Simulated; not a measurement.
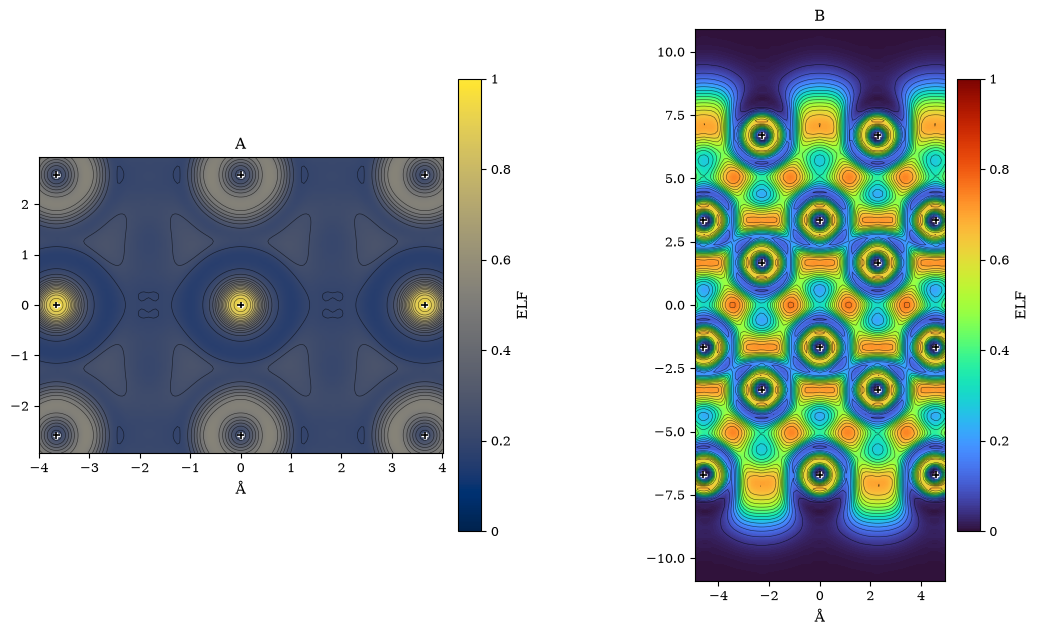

The ELF of 2 systems, each on a plane through atoms (crosses mark nuclei in the plane).

The calculation used an electronic-structure code, DFT PBEsol, scalar-relativistic, plane waves, PAW.

System 1: Cu₃Pd, the (101) plane of the conventional cell. Space group Pm-3m; computed without spin polarisation.

```xyz
4
Lattice="3.6538 0.0000 0.0000 0.0000 3.6538 0.0000 0.0000 0.0000 3.6538" Properties=species:S:1:pos:R:3 pbc="T T T"
Cu    0.0000    1.8269    1.8269
Cu    1.8269    0.0000    1.8269
Cu    1.8269    1.8269    0.0000
Pd    0.0000    0.0000    0.0000
```

System 2: Ti (slab), the (100) plane of the calculation cell, a cut from vacuum to vacuum. Computed without spin polarisation.

```
Ti
1.0
     2.90048    0.00000    0.00000
     0.00000    4.59092    0.00000
     0.00000    0.00000   28.39672
Ti
12
Direct
  0.00000 0.75000 0.26411
  0.50000 0.25000 0.29360
  0.50000 0.75000 0.35257
  0.00000 0.25000 0.38206
  0.00000 0.75000 0.44103
  0.50000 0.25000 0.47051
  0.50000 0.75000 0.52949
  0.00000 0.25000 0.55897
  0.00000 0.75000 0.61794
  0.50000 0.25000 0.64743
  0.50000 0.75000 0.70640
  0.00000 0.25000 0.73589
```

### Which map belongs to which system?

Panel A is system 1, Cu₃Pd: the plane holds Cu and Pd. Cu–Pd (2.58 Å): the ELF is about 0.20 at the midpoint (no localised pair shows between them). Panel B is system 2, Ti: the plane holds Ti. Ti–Ti (2.84 Å): the ELF is about 0.20 at the midpoint (no localised pair shows between them).

Wall times: PBEsol cell relaxation (4 atoms), 62 s; PBEsol single point (12 atoms), 3.6 min. They ran on one thread of Arm Neoverse V1. Launch command: `dft run input.yaml --threads 1 --pin off --max-ram 2560MiB --backend cpu --events-out ev --progress --plain --runs-dir out`. The times give a sense of scale, and aren't a controlled comparison. The hosts were shared with other jobs. The program was a development build.
